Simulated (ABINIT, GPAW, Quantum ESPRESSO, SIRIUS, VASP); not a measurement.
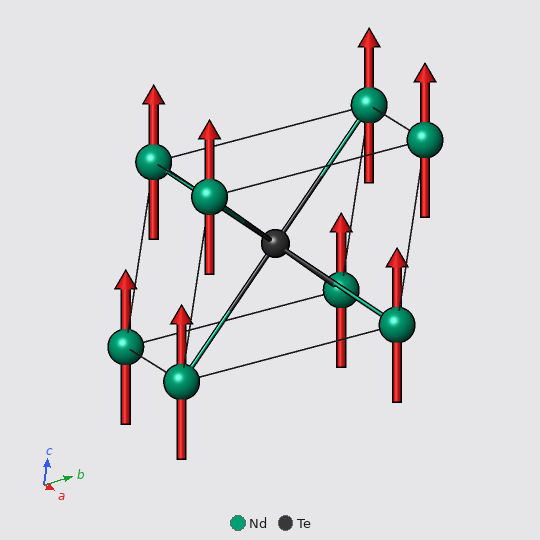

NdTe, rock salt (NaCl type), space group Fm-3m (No. 225), a = 6.262 Å, b = 6.262 Å, c = 6.262 Å, α = 90.00°, β = 90.00°, γ = 90.00°. The run's cell of 2 atoms, with the site moments from ABINIT (JTH PAW PBE v2.0) as arrows (above 0.25 μB; red up, blue down). The cell is a structure as deposited in the Crystallography Open Database.

One fixed geometry in five programs or potential sets. Alike in all runs: functional PBE; k mesh 7 × 7 × 7 on the run's cell of 2 atoms; occupations fermi-dirac, width 0.05 eV; collinear spin, ferromagnetic start; no spin-orbit coupling. All runs are metallic.

| program | pressure (GPa) | net moment (μB per cell of 2) |
| --- | --- | --- |
| ABINIT (JTH PAW PBE v2.0) | 4.3 | 3.67 |
| GPAW (PAW data 1.2.1) | 4.0 | 3.73 |
| Quantum ESPRESSO (SSSP 1.3 efficiency) | ? | ? |
| VASP (PBE potentials, release 64 Nd, Te) | 4.6 | 3.70 |
| SIRIUS (SSSP 1.3.0 PBE efficiency) | 3.7 | 3.72 |

> Estimate the row of Quantum ESPRESSO (SSSP 1.3 efficiency).

A pressure of 3.7 GPa and a moment of 3.72 μB. The other rows span 3.7 to 4.6 GPa and 3.67 to 3.73 μB.

> Is this cell larger or smaller than the equilibrium cell of this functional?

Smaller: all pressures given are positive (3.7 to 4.6 GPa), so its volume would grow.

Plane-wave pressures hold the error of each finite cutoff. Each run keeps the magnetic state that it reached from a ferromagnetic start.

Notes on single rows: GPAW (PAW data 1.2.1): one-centre terms of the f shell are cut off.

Caveat: semilocal functionals underestimate gaps, so a compound with a small gap can come out metallic; semilocal functionals without U treat localised f shells poorly, and where the shell is open runs can settle in different occupations.

Wall-clock times with 2 atoms in the input: PBE single point in Quantum ESPRESSO, 3.6 min on one thread. The hosts were shared with other jobs, which can slow a run. The version of Quantum ESPRESSO was 7.5.
